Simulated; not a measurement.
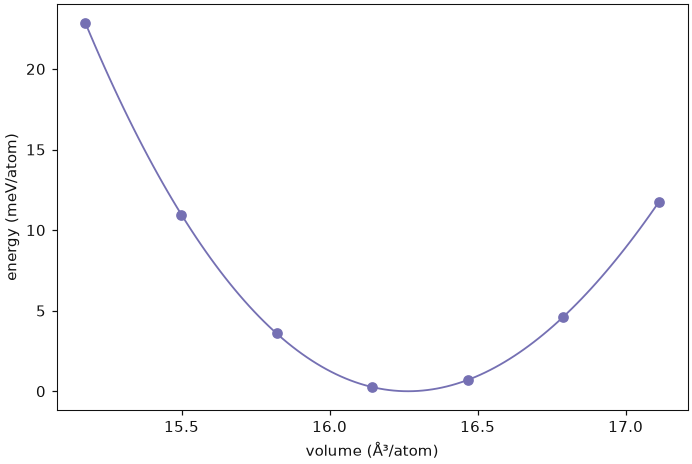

The picture above shows the energy against volume.

Method: plane-wave DFT, no spin polarisation; energies at scaled volumes of the given cell, shape and fractions fixed, counted from the fit's minimum, third-order Birch-Murnaghan fit. Level: r2SCAN.

**For which of these solids was it computed?**
A. AlAu₂, I4/mmm (No. 139)
B. P, R-3m (No. 166)
C. MgS, P6_3mc (No. 186)

B, P: energy from 0.27 meV/atom to 22.87 meV/atom, V0 16.27 Å³/atom, B0 91.4 GPa. The others give: AlAu₂, energy from 0.00 meV/atom to 31.36 meV/atom, V0 16.38 Å³/atom, B0 151 GPa; MgS, energy from 0.00 meV/atom to 17.04 meV/atom, V0 22.68 Å³/atom, B0 59.9 GPa.

For AlAu₂, limits of the calculation: spin-orbit coupling left out, heavy elements; the atomic fractions, and in a volume scan the shape, are frozen while scaling, which makes layered, chain and framework solids too stiff.

For MgS, limits of the calculation: the atomic fractions, and in a volume scan the shape, are frozen while scaling, which makes layered, chain and framework solids too stiff.

For P, limits of the calculation: the atomic fractions, and in a volume scan the shape, are frozen while scaling, which makes layered, chain and framework solids too stiff.

Time and hardware: 3 timed runs behind this (r2SCAN equation of state; inputs of 2 to 4 atoms) needed 20 to 70 s of wall time each, on 2 threads of Arm Neoverse V1 or Arm Neoverse V2. The hosts were shared with other jobs. The program was a development build.
